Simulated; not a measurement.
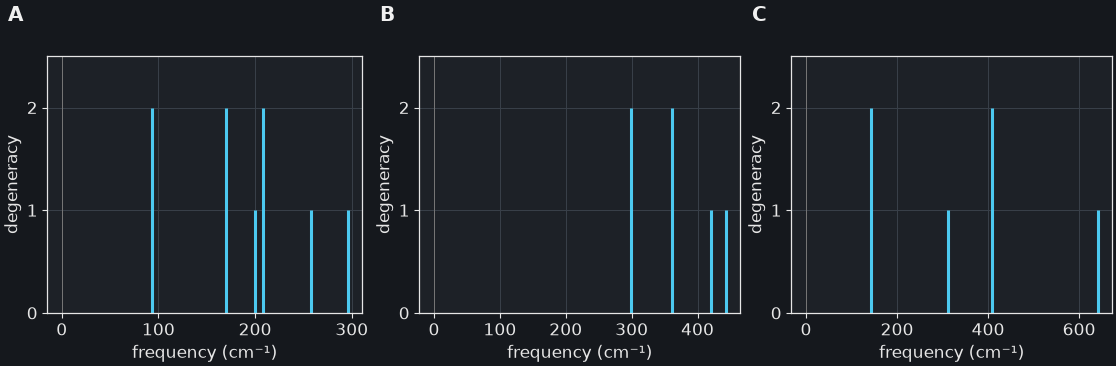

Each panel shows the zone-centre optical phonon frequencies (the three acoustic modes are left out) for one of these solids: Al₃Cu, P4/mmm (No. 123), 14.3 Å³/atom; Mo₂N, R-3m (No. 166), 11.6 Å³/atom; WS₂, P-6m2 (No. 187), 47.8 Å³/atom.

Method: harmonic phonon frequencies at the zone centre with atoms at rest in the given cell, without the long-range term of polar modes, the three translations left out, imaginary frequencies are negative; plane waves with PAW datasets, Γ-centred k mesh. Level: LDA, no spin polarisation.

Which panel belongs to which solid?

A is Al₃Cu (modes from 93.6 to 296.0 cm⁻¹); B is WS₂ (modes from 299.4 to 442.8 cm⁻¹); C is Mo₂N (modes from 142.5 to 640.8 cm⁻¹).

For Al₃Cu, limits of the calculation: metal sensitive to the k mesh.

For Mo₂N, limits of the calculation: metal sensitive to the k mesh; no spin polarisation, a magnetic state may lie lower.

Time and hardware: 3 timed runs behind this (LDA phonon) took 2.4 to 22 min of wall time each, on one thread of Arm Neoverse V2 or Intel Xeon Platinum 8488C (Sapphire Rapids). The hosts were shared, and the program was a development build.
